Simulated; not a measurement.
**InP: molecular dynamics (part 2 of 2)**

InP (Fm-3m, 16 atoms in the cell); DFT PBEsol, scalar-relativistic, plane waves, PAW, no spin polarisation; cutoff 420 eV, 2×2×2 k-mesh, Fermi–Dirac smearing of 0.05 eV. The structure derives from an entry of the Crystallography Open Database. It belongs to a series of runs on one base structure; here: dynamics (NVT, Langevin thermostat) at 200 K, volume × 1.0.

Geometry of the input (Å; fractional positions):
```
0.0000  5.7100  -5.7100
-5.7100  0.0000  -5.7100
-5.7100  5.7100  0.0000
In 0.5000  0.5000  -0.0000
In 0.0000  0.5000  -0.0000
In 0.5000  0.0000  -0.0000
In 0.0000  0.0000  0.0000
In 0.5000  0.5000  0.5000
In 0.0000  0.5000  0.5000
In 0.5000  0.0000  0.5000
In 0.0000  -0.0000  0.5000
P  0.7500  0.7500  0.2500
P  0.2500  0.7500  0.2500
P  0.7500  0.2500  0.2500
P  0.2500  0.2500  0.2500
P  0.7500  0.7500  0.7500
P  0.2500  0.7500  0.7500
P  0.7500  0.2500  0.7500
P  0.2500  0.2500  0.7500
```

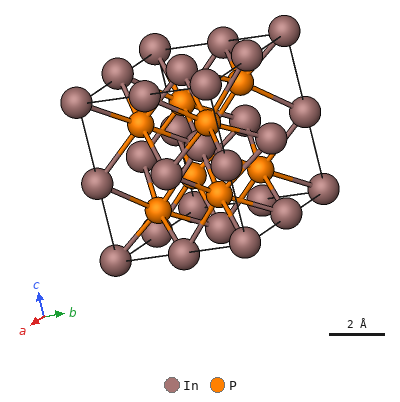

**Figure 1.** The geometry at step 47 of the log (ball-and-stick view of the cell of the calculation, seen slightly off an axis).

**Log, continued**
```
md step    37: t =   222.00 fs  T =   144.2 K  F+E_penalty+E_count = -50122.72738793 eV  E_kin = 0.298325 eV  P_inst = -6.8266 GPa  (5 SCF iters)
SCF 39 converged in 5 iterations: F = -50122.740301 eV  dr2 = 3.12e-8
md step    38: t =   228.00 fs  T =   148.4 K  F+E_penalty+E_count = -50122.74030140 eV  E_kin = 0.306985 eV  P_inst = -6.8338 GPa  (5 SCF iters)
SCF 40 converged in 5 iterations: F = -50122.742605 eV  dr2 = 2.73e-8
md step    39: t =   234.00 fs  T =   163.5 K  F+E_penalty+E_count = -50122.74260537 eV  E_kin = 0.338197 eV  P_inst = -6.8279 GPa  (5 SCF iters)
SCF 41 converged in 6 iterations: F = -50122.734845 eV  dr2 = 3.57e-9
md step    40: t =   240.00 fs  T =   151.8 K  F+E_penalty+E_count = -50122.73484462 eV  E_kin = 0.313853 eV  P_inst = -6.8078 GPa  (6 SCF iters)
SCF 42 converged in 4 iterations: F = -50122.719776 eV  dr2 = 5.12e-8
md step    41: t =   246.00 fs  T =   162.7 K  F+E_penalty+E_count = -50122.71977556 eV  E_kin = 0.336461 eV  P_inst = -6.7495 GPa  (4 SCF iters)
SCF 43 converged in 4 iterations: F = -50122.699845 eV  dr2 = 6.84e-8
md step    42: t =   252.00 fs  T =   220.1 K  F+E_penalty+E_count = -50122.69984514 eV  E_kin = 0.455288 eV  P_inst = -6.6617 GPa  (4 SCF iters)
SCF 44 converged in 4 iterations: F = -50122.681806 eV  dr2 = 7.15e-8
md step    43: t =   258.00 fs  T =   170.5 K  F+E_penalty+E_count = -50122.68180618 eV  E_kin = 0.352673 eV  P_inst = -6.6372 GPa  (4 SCF iters)
SCF 45 converged in 4 iterations: F = -50122.668778 eV  dr2 = 7.77e-8
md step    44: t =   264.00 fs  T =   161.0 K  F+E_penalty+E_count = -50122.66877770 eV  E_kin = 0.332938 eV  P_inst = -6.6130 GPa  (4 SCF iters)
SCF 46 converged in 5 iterations: F = -50122.657292 eV  dr2 = 1.37e-8
md step    45: t =   270.00 fs  T =   193.6 K  F+E_penalty+E_count = -50122.65729186 eV  E_kin = 0.400402 eV  P_inst = -6.5741 GPa  (5 SCF iters)
SCF 47 converged in 5 iterations: F = -50122.650280 eV  dr2 = 1.37e-8
md step    46: t =   276.00 fs  T =   169.8 K  F+E_penalty+E_count = -50122.65027951 eV  E_kin = 0.351243 eV  P_inst = -6.5716 GPa  (5 SCF iters)
SCF 48 converged in 5 iterations: F = -50122.656484 eV  dr2 = 1.17e-8
md step    47: t =   282.00 fs  T =   188.7 K  F+E_penalty+E_count = -50122.65648411 eV  E_kin = 0.390174 eV  P_inst = -6.5841 GPa  (5 SCF iters)
SCF 49 converged in 5 iterations: F = -50122.670364 eV  dr2 = 1.07e-8
md step    48: t =   288.00 fs  T =   190.6 K  F+E_penalty+E_count = -50122.67036397 eV  E_kin = 0.394169 eV  P_inst = -6.6314 GPa  (5 SCF iters)
SCF 50 converged in 5 iterations: F = -50122.684303 eV  dr2 = 6.09e-9
md step    49: t =   294.00 fs  T =   190.3 K  F+E_penalty+E_count = -50122.68430298 eV  E_kin = 0.393648 eV  P_inst = -6.6891 GPa  (5 SCF iters)
iter 1 solved again at ethr=3.87e-6 eV; its pass at ethr=3.10e-3 eV (dr2=5.58e-3 eV) is discarded
SCF iter   1: F=—  HF=-50122.700716 eV  |F-HF|=—  |Δ(HF+E_count)|=         —  Δρ=1.04e-3  dr2=5.93e-3  ethr=3.87e-6  ⟨swp⟩=4.0  Hψ=1929  notcnv=0
preconditioner: auto → Resta (q_TF=auto, 2.329 Å⁻¹)  ε∞=4.4  [insulator: Δε(μ)=0.228 eV  Ē_g=12.571 eV  σ=0.050 eV  W_gap=0.81  n_scr=64 (ndim 8)  ℏωp=23.1 eV  f_vac=0.000  D(μ)=3.43/eV (n_scr^D=14)  ε∞_Penn≈4.4]
SCF iter   2: F=—  HF=-50122.699743 eV  |F-HF|=—  |Δ(HF+E_count)|=   9.72e-4  Δρ=5.48e-4  dr2=1.38e-3  ethr=3.87e-6  ⟨swp⟩=1.0  Hψ=352  notcnv=0
SCF iter   3: F=—  HF=-50122.699500 eV  |F-HF|=—  |Δ(HF+E_count)|=   2.43e-4  Δρ=8.52e-5  dr2=2.31e-5  ethr=9.58e-7  ⟨swp⟩=2.2  Hψ=418  notcnv=0
SCF iter   4: F=—  HF=-50122.699436 eV  |F-HF|=—  |Δ(HF+E_count)|=   6.45e-5  Δρ=1.47e-5  dr2=9.05e-7  ethr=1.61e-8  ⟨swp⟩=3.0  Hψ=750  notcnv=0
iter 5 did not close the SCF: its close was put off for the readings that it lacked (scf_convergence_deferred on its scf_iter line)
SCF iter   5: F=-50122.699436 eV  HF=-50122.699436 eV  |F-HF|=5.36e-9  |Δ(HF+E_count)|=   1.02e-8  Δρ=4.23e-6  dr2=6.86e-8  ethr=6.28e-10  ⟨swp⟩=2.0  Hψ=669  notcnv=0
SCF iter   6: F=-50122.699436 eV  HF=-50122.699436 eV  |F-HF|=3.64e-10  |Δ(HF+E_count)|=   1.83e-8  Δρ=8.59e-7  dr2=3.52e-9  ethr=4.76e-11  ⟨swp⟩=1.8  Hψ=1149  notcnv=0
SCF 51 converged in 6 iterations: F = -50122.699436 eV  dr2 = 3.52e-9
md step    50: t =   300.00 fs  T =   180.0 K  F+E_penalty+E_count = -50122.69943583 eV  E_kin = 0.372271 eV  P_inst = -6.7497 GPa  (6 SCF iters)
```

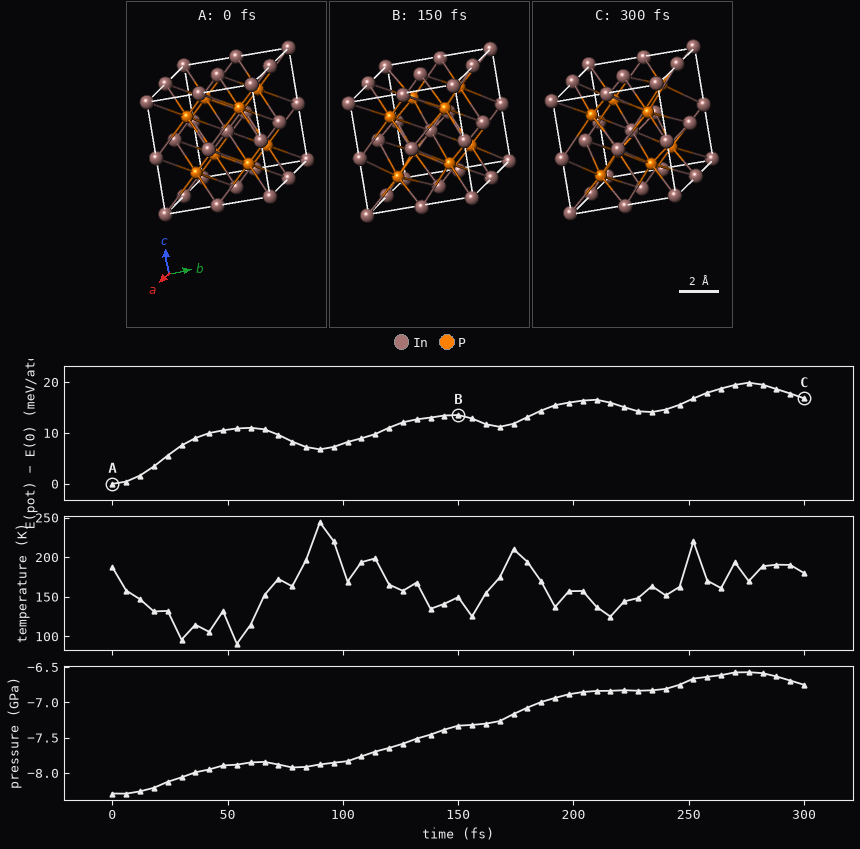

**Figure 2.** Frames of the molecular dynamics (ball-and-stick, reduced simulation cell, seen slightly off an axis) above the curves, on which the letters mark them. The trajectory kept here has 51 frames over 300 fs. The temperature starts at 188 K, ranges from 91 to 244 K and averages 166 K over the second half. The potential energy ends 16.8 meV/atom above its first value. With the common drift removed, the root-mean-square displacement is 0.19 Å.

```
SCF converged after 6 iterations
Free energy (F): -50122.699436 eV
Harris-Foulkes:  -50122.699436 eV  (|F-HF|=3.64e-10)
Internal energy: -50122.664575 eV  (E = F + TS)
E sigma→0 (E₀):  -50122.682005 eV
Entropy (-TS):   -0.034861 eV (-2.179 meV/atom)
Fermi energy:    7.883923 eV
--- Per-component energies (eV) ---
  E_band       = -281.138468
  E_kinetic    = 2474.912874
  E_local      = -10115.758874  (includes V_loc(G=0)·N_el)
  E_nonlocal   = 3220.028985
  E_hartree    = 3945.155697
  E_xc         = -2181.223320
  E_vxc        = -1265.858422  (∫ρ·V_xc dr)
  E_paw        = -37106.147366  (= ΣΔE_a)
  E_vpaw       = -2484.774990  (= ΣTr[D̂ρ^β])
  E_aug_tail   = 0.000227  (compensation charges beyond the density's cutoff)
  E_ewald      = -10361.888788
  E_core_change = 2.255989  (= ΣΔE_core)
  E_smearing   = -0.034861  (= −TS)
  E_closure    = 0.000000  (closes the sum)
  Σ components = -50122.699436   (vs F -50122.699436, Δ=0.00e0)
--- Forces (eV/Å), atoms counted from 1 ---
  atom   1  In    -0.24082279     0.25515449    -0.15103813
  atom   2  In    -0.09315532    -0.05773310    -0.06693729
  atom   3  In     0.22270691    -0.26489572     0.31366484
  atom   4  In     0.42343000    -0.03411585    -0.00837861
  atom   5  In    -0.15638160     0.01039639    -0.17620301
  atom   6  In     0.14082718     0.59951820    -0.18938147
  atom   7  In     0.10724316     0.61298190     0.48063765
  atom   8  In     0.09949875     0.00423011     0.14927032
  atom   9  P      0.04488226    -0.09342695     0.10591546
  atom  10  P      0.00250715    -0.26277406    -0.07494086
  atom  11  P     -0.08337245     0.03131420    -0.66609782
  atom  12  P     -0.17304112    -0.47243944     0.22064745
  atom  13  P     -0.00199671    -0.01110773     0.05771707
  atom  14  P     -0.11944574    -0.30422957    -0.02980151
  atom  15  P      0.08615574     0.02836123    -0.11087618
  atom  16  P     -0.25903332    -0.04123605     0.14579610
  max |Σ_I F_I| component: 5.99e-6 eV/Å
--- Stress (GPa, compression-positive) ---
       -6.962049      -0.393720      -0.246498
       -0.393720      -7.006678       0.180306
       -0.246498       0.180306      -6.600672
  P = ⅓ Tr σ = -6.8565 GPa (-68.565 kbar)
--- MD trajectory: 50 steps, t = 0.0 → 300.0 fs ---
  final state: T = 180.0 K   F+E_penalty+E_count = -50122.69943583 eV   E_kin = 0.372271 eV
```

**Trajectory as extended XYZ (Å, eV, eV/Å), 6 of the 51 frames kept, from step=0 to step=50**
```
16
Lattice="0.0000 5.7100 -5.7100 -5.7100 0.0000 -5.7100 -5.7100 5.7100 0.0000" Properties=species:S:1:pos:R:3:forces:R:3 step=0 time_fs=0.0 energy=-50122.96865 temperature=187.5 pressure_GPa=-8.29
In   -2.8550    2.8550   -5.7100    0.0000   0.0000   0.0000
In   -2.8550    0.0000   -2.8550    0.0000   0.0000   0.0000
In    0.0000    2.8550   -2.8550    0.0000   0.0000   0.0000
In    0.0000    0.0000    0.0000    0.0000   0.0000   0.0000
In   -5.7100    5.7100   -5.7100    0.0000   0.0000   0.0000
In   -5.7100    2.8550   -2.8550    0.0000   0.0000   0.0000
In   -2.8550    5.7100   -2.8550    0.0000   0.0000   0.0000
In   -2.8550    2.8550    0.0000    0.0000   0.0000   0.0000
P    -5.7100    5.7100   -8.5650    0.0000   0.0000   0.0000
P    -5.7100    2.8550   -5.7100    0.0000   0.0000   0.0000
P    -2.8550    5.7100   -5.7100    0.0000   0.0000   0.0000
P    -2.8550    2.8550   -2.8550    0.0000   0.0000   0.0000
P    -8.5650    8.5650   -8.5650    0.0000   0.0000   0.0000
P    -8.5650    5.7100   -5.7100    0.0000   0.0000   0.0000
P    -5.7100    8.5650   -5.7100    0.0000   0.0000   0.0000
P    -5.7100    5.7100   -2.8550    0.0000   0.0000   0.0000
16
Lattice="0.0000 5.7100 -5.7100 -5.7100 0.0000 -5.7100 -5.7100 5.7100 0.0000" Properties=species:S:1:pos:R:3:forces:R:3 step=10 time_fs=60.0 energy=-50122.79224 temperature=114.9 pressure_GPa=-7.85
In   -2.8989    2.8719   -5.6833    0.0782  -0.0721  -0.0909
In   -2.8438    0.0112   -2.8568   -0.0419  -0.0605  -0.1160
In   -0.0214    2.8092   -2.9078    0.0164   0.2603   0.3172
In    0.0460   -0.0141   -0.0386   -0.0672   0.0922   0.1868
In   -5.6826    5.6688   -5.6940    0.0067   0.0649  -0.0851
In   -5.7181    2.8993   -2.8269    0.1063  -0.0816  -0.0202
In   -2.7882    5.7114   -2.8715   -0.0398  -0.0849  -0.0232
In   -2.8234    2.8642    0.0558   -0.1231  -0.1560  -0.1823
P    -5.7062    5.7926   -8.5352    0.0728  -0.3603   0.0061
P    -5.7636    2.8103   -5.6994    0.2204  -0.0130  -0.3765
P    -2.8123    5.6622   -5.8264   -0.0416   0.0816   0.1916
P    -2.9707    2.8464   -2.8976    0.0837   0.1537   0.1559
P    -8.4092    8.4711   -8.6358   -0.2446   0.2123   0.2863
P    -8.5658    5.6073   -5.7359    0.0461   0.3709   0.2278
P    -5.6641    8.6520   -5.6085   -0.0542  -0.2100  -0.1509
P    -5.6725    5.7743   -2.8199   -0.0182  -0.1977  -0.3265
16
Lattice="0.0000 5.7100 -5.7100 -5.7100 0.0000 -5.7100 -5.7100 5.7100 0.0000" Properties=species:S:1:pos:R:3:forces:R:3 step=20 time_fs=120.0 energy=-50122.79186 temperature=165.6 pressure_GPa=-7.64
In   -2.8594    2.8780   -5.6660    0.0052  -0.1966  -0.0361
In   -2.8496   -0.0803   -2.8636   -0.2125   0.1584  -0.0319
In    0.0255    2.8614   -2.8974   -0.2362  -0.0233   0.2312
In    0.0762    0.0337   -0.0627    0.0505  -0.1575   0.0478
In   -5.7011    5.6509   -5.6826    0.0555   0.0621  -0.4472
In   -5.7285    2.8593   -2.8123    0.0618  -0.0987  -0.0402
In   -2.8463    5.7065   -2.9251    0.0513   0.0959   0.1333
In   -2.8489    2.7971   -0.0004   -0.0155   0.0502   0.1522
P    -5.7129    5.6867   -8.4651    0.0048   0.3566   0.2499
P    -5.7260    2.7827   -5.6807    0.1782  -0.0360  -0.1235
P    -2.6953    5.6092   -5.8368   -0.1821   0.0703   0.1272
P    -2.8424    2.9880   -2.6944   -0.1441  -0.0847  -0.1892
P    -8.6622    8.5740   -8.5946    0.3046  -0.4953  -0.1039
P    -8.5273    5.7630   -5.5785   -0.4291   0.1483  -0.1583
P    -5.6890    8.5433   -5.6151    0.0291   0.1200  -0.2465
P    -5.8444    5.6604   -3.0444    0.4786   0.0305   0.4351
16
Lattice="0.0000 5.7100 -5.7100 -5.7100 0.0000 -5.7100 -5.7100 5.7100 0.0000" Properties=species:S:1:pos:R:3:forces:R:3 step=30 time_fs=180.0 energy=-50122.75847 temperature=194.3 pressure_GPa=-7.07
In   -2.8430    2.7859   -5.6572    0.0118   0.0725  -0.1182
In   -2.7723   -0.1083   -2.8983   -0.4116   0.0689   0.4420
In   -0.0809    2.8987   -2.8673    0.2491   0.0894  -0.0206
In    0.0260    0.0496   -0.1020    0.1433  -0.2255   0.1789
In   -5.7423    5.6543   -5.6864    0.0601   0.1240  -0.0472
In   -5.7249    2.8775   -2.8497   -0.0480  -0.4048   0.0735
In   -2.8936    5.7358   -2.9392    0.2311  -0.3791  -0.0034
In   -2.8645    2.8250   -0.0146    0.0083  -0.1836   0.0867
P    -5.5359    5.7436   -8.3354   -0.0950  -0.1000   0.0449
P    -5.6945    2.7563   -5.5840    0.0427   0.1597  -0.3533
P    -2.5916    5.5882   -5.8064   -0.3021   0.0114  -0.0290
P    -2.8457    2.9923   -2.7227    0.0374   0.1354  -0.0960
P    -8.5764    8.3545   -8.6890   -0.0800   0.0971   0.1516
P    -8.7106    5.6452   -5.5193    0.1007   0.2578  -0.3609
P    -5.6732    8.5348   -5.7846   -0.1043  -0.0947   0.3438
P    -5.7885    5.5509   -2.9401    0.1565   0.3715  -0.2928
16
Lattice="0.0000 5.7100 -5.7100 -5.7100 0.0000 -5.7100 -5.7100 5.7100 0.0000" Properties=species:S:1:pos:R:3:forces:R:3 step=40 time_fs=240.0 energy=-50122.73484 temperature=151.8 pressure_GPa=-6.81
In   -2.8012    2.7398   -5.6563   -0.1585   0.2986  -0.2113
In   -2.7464   -0.1283   -2.8113   -0.3316  -0.0475  -0.2609
In   -0.1568    2.9288   -2.8543    0.5665  -0.0415  -0.0272
In    0.0139    0.0396   -0.0282   -0.0481  -0.0345   0.1250
In   -5.7268    5.6842   -5.6404    0.0276  -0.0034  -0.2514
In   -5.7218    2.7766   -2.8364    0.0058   0.0180  -0.1037
In   -2.9517    5.6935   -2.9934    0.2123   0.0635   0.1058
In   -2.8620    2.8305   -0.0398    0.0437  -0.0700   0.1817
P    -5.4912    5.7527   -8.3061   -0.1426  -0.1150  -0.2577
P    -5.7232    2.9366   -5.7704    0.1125  -0.2831  -0.0403
P    -2.6822    5.5969   -5.9110    0.2931   0.0511   0.3824
P    -2.8075    3.0478   -2.8156   -0.4001  -0.0731   0.0653
P    -8.4293    8.3391   -8.6330   -0.1689   0.0259  -0.1120
P    -8.7301    5.7831   -5.4737   -0.0832  -0.1964  -0.0994
P    -5.6911    8.4069   -5.7016    0.0874   0.3721   0.3604
P    -5.7131    5.5551   -2.9932   -0.0160   0.0354   0.1434
16
Lattice="0.0000 5.7100 -5.7100 -5.7100 0.0000 -5.7100 -5.7100 5.7100 0.0000" Properties=species:S:1:pos:R:3:forces:R:3 step=50 time_fs=300.0 energy=-50122.69944 temperature=180.0 pressure_GPa=-6.75
In   -2.7473    2.8107   -5.6442   -0.2408   0.2552  -0.1510
In   -2.8204   -0.1281   -2.7866   -0.0932  -0.0577  -0.0669
In   -0.1519    2.9320   -2.8554    0.2227  -0.2649   0.3137
In   -0.0056    0.0895    0.0810    0.4234  -0.0341  -0.0084
In   -5.6698    5.7622   -5.5953   -0.1564   0.0104  -0.1762
In   -5.7613    2.6535   -2.7942    0.1408   0.5995  -0.1894
In   -2.9877    5.6186   -3.0182    0.1072   0.6130   0.4806
In   -2.8288    2.9021   -0.0160    0.0995   0.0042   0.1493
P    -5.5453    5.7400   -8.3420    0.0449  -0.0934   0.1059
P    -5.6453    3.0112   -5.8066    0.0025  -0.2628  -0.0749
P    -2.6334    5.6559   -5.6427   -0.0834   0.0313  -0.6661
P    -2.8924    3.0645   -2.7343   -0.1730  -0.4724   0.2206
P    -8.4370    8.3946   -8.6796   -0.0020  -0.0111   0.0577
P    -8.6879    5.8901   -5.4833   -0.1194  -0.3042  -0.0298
P    -5.6825    8.5741   -5.5106    0.0862   0.0284  -0.1109
P    -5.7154    5.6319   -2.9120   -0.2590  -0.0412   0.1458
```

Run time: the PBEsol dynamics run behind this (16 atoms in its input) needed 1.8 min of wall time on 4 threads of Intel Xeon Platinum 8488C (Sapphire Rapids), with a peak memory of 1 GiB. The command was `dft run input.yaml --threads 4 --pin off --max-ram 5120MiB --backend cpu --events-out ev --progress --plain --runs-dir out`. The host was shared with other jobs. The program was a development build.
